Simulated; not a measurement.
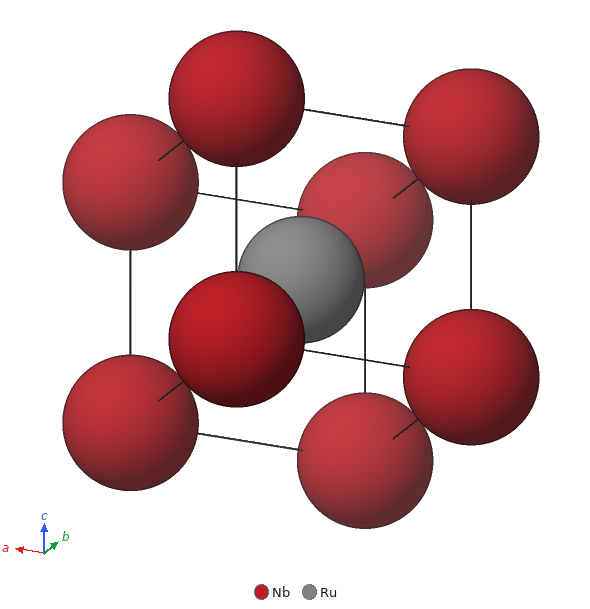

We look at a spheres-only model of the crystal from a general direction. The parallelepiped is the conventional unit cell.

Q: What ratio of elements does the structure have?

A: NbRu. The cell holds 1 Nb, 1 Ru, counting shared atoms by their share.

Q: What kind of lattice is this?

A: Primitive cubic.

Q: Which space group does it belong to?

A: Pm-3m (No. 221), with Nb on 1a and Ru on 1b.

Provenance: a structure as deposited in the Crystallography Open Database. Earlier steps of the study may have refined or changed the cell and positions. It went into a calculation with the program.

Cost: the PBE single point behind this (6 atoms in its input) took 35 s of wall time on 2 threads of Arm Neoverse V1, with a peak memory of 0.9 GiB. The host was shared, and the program was a development build.
